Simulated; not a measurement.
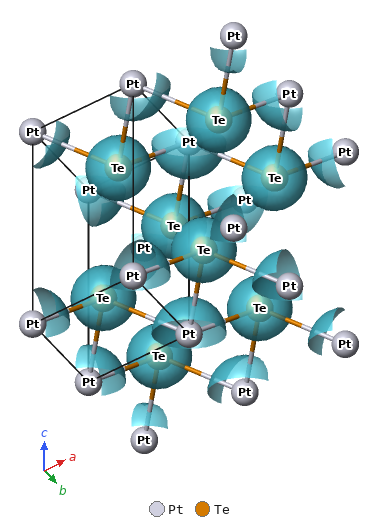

Figure. Te2Pt. Isosurface of the valence charge density (pseudo) at 1 e/Å³ (cyan), seen at an oblique angle. Sticks mark near contacts.

Space group P-3m1.

All numbers below come from an electronic-structure code, Kohn-Sham DFT of a periodic cell, PBE, built-in PAW.

In a PAW calculation such maps are meaningful between the atoms, not at the nuclei.

```cif
data_structure
_symmetry_space_group_name_H-M 'P 1'
_symmetry_Int_Tables_number 1
_cell_length_a 4.0889
_cell_length_b 4.0889
_cell_length_c 5.3953
_cell_angle_alpha 90.000
_cell_angle_beta 90.000
_cell_angle_gamma 120.000
_cell_volume 78.12
loop_
_atom_site_label
_atom_site_type_symbol
_atom_site_fract_x
_atom_site_fract_y
_atom_site_fract_z
_atom_site_occupancy
Pt1 Pt 0.00000 0.00000 0.00000 1
Te1 Te 0.66667 0.33333 0.74743 1
Te2 Te 0.33333 0.66667 0.25257 1
```

What does this surface tell about the bonding?

Answer. At this value the density breaks into separate islands; it holds about 70 % of the electrons treated as valence (semicore included). It bridges none of the near contacts. It is pinched off along the sampled Te–Pt (2.73 Å) contacts. On the grid the lowest density along these lines, outside the cores, is 0.46 e/Å³ (Te–Pt, 2.73 Å).

Metal or insulator at this level of theory?

Answer. It has no gap at the Fermi level in this calculation; for some compounds with open d or f shells that is a failure of the functional, or of the magnetic order tried, and not a property.

Run time: the PBE cell relaxation behind this (3 atoms in its input) took 19 s of wall time on 2 threads of Intel Xeon Platinum 8375C (Ice Lake), with a peak memory of 0.45 GiB. The command was `dft run input.yaml --threads 2 --pin off --max-ram 5632MiB --backend cpu --events-out ev --progress --plain --runs-dir out`. The host was shared, and the program was a development build.
